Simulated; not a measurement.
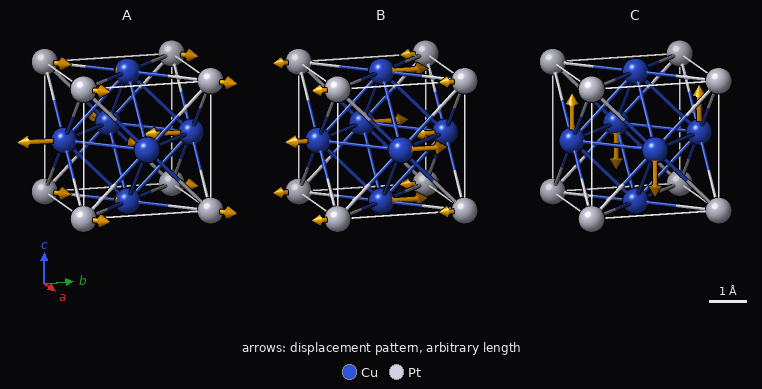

Modes of a crystal of Cu₃Pt, space group Pm-3m (No. 221), at the zone centre (one member of each degenerate set). Displacements are drawn as orange arrows; their common scale and sign are arbitrary. Style: ball-and-stick. Shown: the cell of the calculation, slightly off an axis.

All numbers below come from DFT LDA, scalar-relativistic, plane waves, PAW.

The frequencies depend somewhat on the k-mesh and the smearing.

**Give the symmetry species and the selection rules of each.**

A is T₁u, infrared-active by symmetry (144 cm⁻¹). B is T₁u, infrared-active by symmetry (248 cm⁻¹). C is T₂u, silent by symmetry (neither infrared- nor Raman-active) (192 cm⁻¹). The crystal has a centre of inversion, so no mode is both. In a metal the free carriers screen the infrared response.

Timing: a run of the LDA phonon calculation behind this took 6.3 min on one thread of Arm Neoverse V2, with a peak memory of 2.2 GiB. The host was shared with other jobs. The program was a development build.
